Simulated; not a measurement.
System: CO on a slab of content AlAs.

The given structure:
```xyz
6
Lattice="4.0125 0.0000 0.0000 0.0000 4.0125 0.0000 0.0000 0.0000 24.0932" Properties=species:S:1:pos:R:3 pbc="T T T"
As    0.0000    2.0063    8.5001
Al    2.0063    2.0063    9.9187
As    2.0063    0.0000   11.3373
Al    0.0000    0.0000   12.7101
As    0.0000    2.0063   14.1882
Al    2.0063    2.0063   15.6129
```

One of the inputs:
```
crystal:
  lattice:
    - [4.0125456554, 0.0, 0.0]
    - [0.0, 4.0125456554, 0.0]
    - [0.0, 0.0, 27.243245607]
  atoms:
    - { symbol: As, position: [0.0, 0.5, 0.3120039412] }
    - { symbol: Al, position: [0.5, 0.5, 0.3640773667] }
    - { symbol: As, position: [0.5, 0.0, 0.4161507923] }
    - { symbol: Al, position: [0.0, 0.0, 0.4665448092] }
    - { symbol: As, position: [0.0, 0.5, 0.5208018419] }
    - { symbol: Al, position: [0.5, 0.5, 0.5730929634] }
    - { symbol: C, position: [0.0, 1.0, 0.5407913789] }
    - { symbol: O, position: [0.0, 1.0, 0.5830036768] }
basis:
  ecutwfc: 420
kpoints:
  mp_grid: { grid: [7, 7, 1] }
hamiltonian:
  xc: pbesol
scf:
  occupations: { method: gaussian, width: 0.05 }
output:
  forces: true
  eigenvalues: true
  write_density: true
  write_potential: true
  elf: true
  volumetric_format: npy
relax:
  adjacent_minimum: "off"
  f_tol: 0.03
  max_steps: 70
  constraints: [{ sites: [0, 1, 2] }]
efield:
  axis: 3
  dipole_correction: true
  ramp_width: 0.04
```

Run as:
```bash
dft run input.yaml --threads 2 --pin off --max-ram 5120MiB --backend cpu --events-out ev --progress --plain --runs-dir out
```

Method: adsorption at several starting sites on a slab cut from the named crystal, one adsorbate a surface cell, the lower planes held, the adsorption energy counts from the clean slab and the free, spin-polarised adsorbate, negative where bound, plane waves with PAW datasets, Γ-centred k mesh. Level: PBEsol, no spin polarisation.

crystal formula AlAs; crystal space group number 216; Miller index h 1; Miller index k 0; Miller index l 0; top plane Al; bottom plane As; planes 6; surface cell (1, 1); slab thickness as cut 7.09 Å; vacuum 17 Å; surface area 16.1 Å²; wave cutoff 420 eV; k mesh 7×7×1; occupations Gaussian; smearing width 0.05 eV; boundary dipole corrected; adsorbate CO.

Sites are named by a rule of distances and placed in fractions of the cell vectors a and b; the slab's top layers relax too; key: 1 = top site at (0.50, 0.50); 2 = hollow site at (0.00, 0.00); 3 = bridge site at (0.50, 0.00).

Describe the result: the adsorption energy of each starting site.

Among these starts the lowest is no. 3, at −1.494 eV; the next, no. 1, is 0.440 eV higher.

```json
{"starting site": "no. 1", "adsorption energy (eV)": "-1.054"}
{"starting site": "no. 2", "adsorption energy (eV)": "1.271"}
{"starting site": "no. 3", "adsorption energy (eV)": "-1.494"}
```

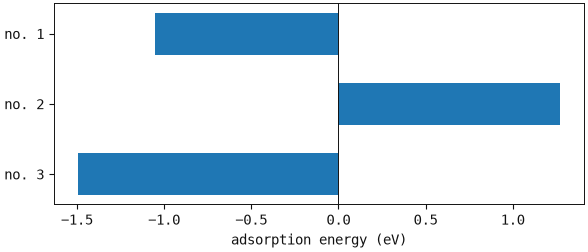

Limits of the calculation: xc potential rough in thin density.

Timing: 4 timed runs behind this (PBEsol relaxation; inputs of 6 to 8 atoms) took 16 to 56 s of wall time each, on 2 threads of Intel Xeon 6975P-C (Granite Rapids). The hosts were shared with other jobs. The program was a development build.
